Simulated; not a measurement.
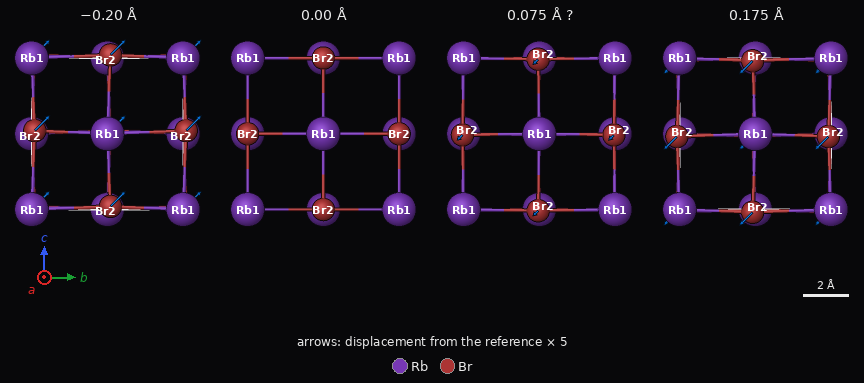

A scan of a crystal of RbBr (Fm-3m): the whole Br sublattice is shifted rigidly, towards the nearest copy of atom 2 (Br) at 4.847 Å, all else fixed. The picture is a ball-and-stick view of the conventional cell (4 times the calculation's cell), seen along the a axis. Blue arrows: displacements from the reference. Lengths and directions refer to the drawn axes.

These are results of DFT r2SCAN, scalar-relativistic, plane waves, PAW, not measurements. (plane-wave cutoff 500 eV; k-point mesh 6 × 6 × 6; occupations gaussian; smearing width 0.05 eV; no spin polarisation). Energies (free energies at the smearing named) are counted from the cell as listed in its source, which wasn't relaxed.

```csv
displacement (Å),ΔE (meV/cell)
−0.200,27.5
−0.100,6.8
0.000,0.0
0.050,1.7
0.075,?
0.125,10.7
0.150,15.4
0.175,21.0
```

> Estimate the missing energy from the other rows, and compare with the calculation.

A straight line between the two neighbours gives 4.7 meV/cell. A cubic through the four nearest rows (0.000, 0.050, 0.125, 0.150) gives, with Lagrange weights, (−0.1000)(0.0) + (0.7500)(1.7) + (0.6000)(10.7) + (−0.2500)(15.4) = 3.8 meV/cell. The calculation gives 3.8 meV/cell, so the cubic is right to the digits shown and the straight line 0.9 meV/cell too high, as the curve bends upwards here.

The whole profile:

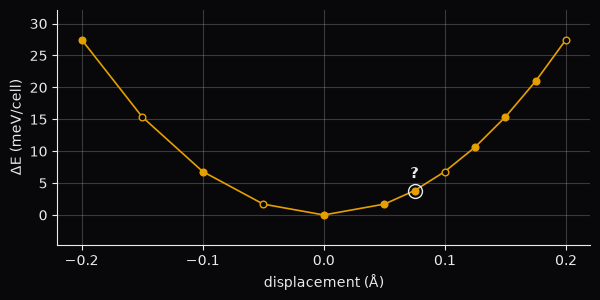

Time and hardware: 8 of the runs behind this (r2SCAN single point; inputs of 2 atoms) needed 4.5 to 13 s of wall time each (median 11 s), on one thread (processor not recorded). Launch command: `dft run input.yaml --threads 1 --pin off --max-ram 1228MiB --backend cpu --events-out ev --progress --plain --runs-dir out`. The program was a development build.
